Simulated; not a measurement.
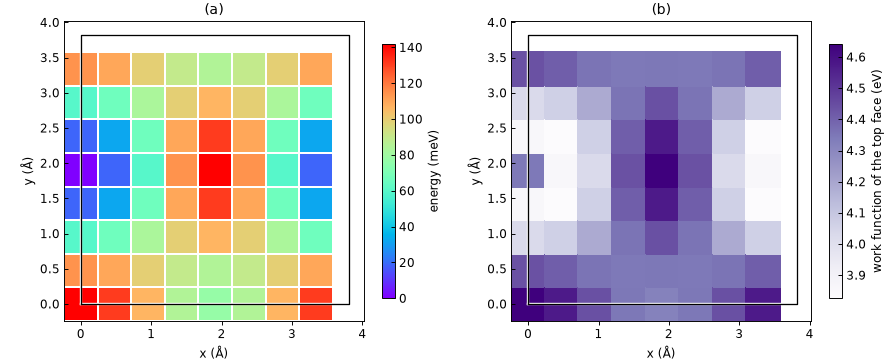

H on a WO₃(100) slab cut from the Pm-3m phase, its upper half relaxed before the scan (8 atoms of substrate and one adsorbate in a 1 × 1 cell). H is moved over the surface cell at a fixed height above a rigid substrate; the origin of the map has the adsorbate above O7; the height is held at 2.20 Å. Places are given modulo a cell vector. The map is drawn in real space over the plane of the surface. The scan uses an 8 × 8 grid; 15 points were computed and 49 follow by symmetry. Energies are in meV, from the lowest grid point. The magnetic moment jumps between some neighbouring points. With one adsorbate in each 1 × 1 cell, its nearest image is 3.8 Å away, so neighbouring adsorbates interact. At a fixed height the lowest place need not be the adsorption site. Level of theory: DFT PBE+D3(BJ), scalar-relativistic, plane waves, PAW. Settings: cutoff 420 eV, k-mesh 7×7×1, gaussian smearing 0.05 eV, spin-polarised.

Panel (a) is the energy and panel (b) the computed work function of the top face on the same grid.

Drawn: one coloured cell a grid point, the outline of one cell of the plane.

### How does the work function of the top face vary over the map, and what is it at the lowest grid point?

It runs from 3.83 eV at (1/8, 3/8) of the cell vectors [nearest 1 W at 2.68 Å and 2 O at 2.67 Å] to 4.64 eV at the top site over a surface O atom, (0/8, 0/8) of the cell vectors. At the lowest grid point, the top site over a surface W atom, (0/8, 4/8) of the cell vectors, it is 4.35 eV.

PAW datasets: the set soft_1.

Time and hardware: the run behind this (9 atoms in its input) took 58 min on one thread of Arm Neoverse V1. Launch command: `dft run input.yaml --threads 1 --pin off --max-ram 3072MiB --backend cpu --events-out ev --progress --plain --runs-dir out`. The host was shared with other jobs. The program was a development build.
